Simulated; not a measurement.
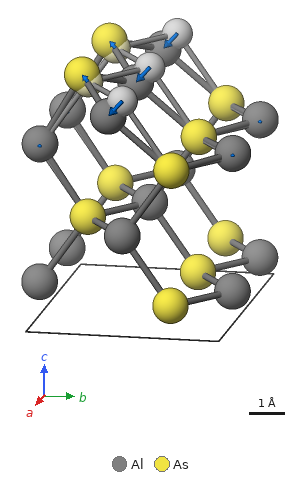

A constrained relaxation of a slab of composition AlAs (cut from the F-43m phase). The starting structure is drawn faded, the final one solid; blue arrows show the displacements, at their true length.

A ball-and-stick model of the cell of the calculation, outlined in the plane, without the vacuum (origin shifted), seen slightly off an axis.

Case: clean slab, lower half held. The slab is the (1 1 0) face of AlAs. 8 atoms are held fixed.

Theory: DFT PBE, scalar-relativistic, plane waves, PAW.

Input file:
```yaml
crystal:
  lattice:
    - [8.100068468, 0.0, 0.0]
    - [0.0, 5.7276133418, 0.0]
    - [0.0, 0.0, 23.075051351]
  atoms:
    - { symbol: Al, position: [0.25, 0.5, 0.3683632106] }
    - { symbol: Al, position: [0.75, 0.5, 0.3683632106] }
    - { symbol: As, position: [0.5, 0.25, 0.3683632106] }
    - { symbol: As, position: [0.0, 0.25, 0.3683632106] }
    - { symbol: Al, position: [0.5, 0.0, 0.4561210702] }
    - { symbol: Al, position: [0.0, 0.0, 0.4561210702] }
    - { symbol: As, position: [0.75, 0.75, 0.4561210702] }
    - { symbol: As, position: [0.25, 0.75, 0.4561210702] }
    - { symbol: Al, position: [0.75, 0.5, 0.5438789298] }
    - { symbol: Al, position: [0.25, 0.5, 0.5438789298] }
    - { symbol: As, position: [0.0, 0.25, 0.5438789298] }
    - { symbol: As, position: [0.5, 0.25, 0.5438789298] }
    - { symbol: Al, position: [0.0, 0.0, 0.6316367894] }
    - { symbol: Al, position: [0.5, 0.0, 0.6316367894] }
    - { symbol: As, position: [0.25, 0.75, 0.6316367894] }
    - { symbol: As, position: [0.75, 0.75, 0.6316367894] }
basis:
  ecutwfc: 420
kpoints:
  mp_grid: { grid: [4, 5, 1] }
hamiltonian:
  xc: pbe
scf:
  occupations: { method: gaussian, width: 0.05 }
output:
  forces: true
  eigenvalues: true
  write_density: true
  write_potential: true
  elf: true
  volumetric_format: npy
relax:
  adjacent_minimum: "off"
  f_tol: 0.03
  max_steps: 70
  constraints: [{ sites: [0, 1, 2, 3, 4, 5, 6, 7] }]
efield:
  axis: 3
  dipole_correction: true
  ramp_width: 0.04
```

Run as
```bash
dft run input.yaml --threads 4 --pin off --max-ram 10240MiB --backend cpu --events-out ev --progress --plain --runs-dir out
```

Atoms of which element are displaced furthest, and by how much?

Aluminium: up to 0.63 Å, against 0.27 Å for arsenic.

Describe the change and its energy.

The largest moves, 0.63 Å, are those of Al13 and Al14. Al13 goes at 41° to the normal (−c side). By element the largest moves are Al 0.63 Å, As 0.27 Å. The lattice vectors keep their values. Among the contacts that change: As7–Al9 2.480 → 2.553 Å, As11–Al13 2.480 → 2.425 Å, Al13–As15 2.480 → 2.444 Å, Al5–As12 2.480 → 2.504 Å. Bond angles that change, for instance: Al10–As15–Al13 109.5° → 90.2°, Al5–As12–Al14 109.5° → 93.8°, As11–Al13–As15 109.5° → 123.5°. After 4 geometry steps the energy has fallen by 1.253 eV per cell of the calculation. Largest force component left free by the constraints: 1.3 eV/Å at the start, 0.016 eV/Å at the end. Cost: 2.2 min on 4 threads of Arm Neoverse V1, with other jobs on the host, peak memory 2.3 GiB.
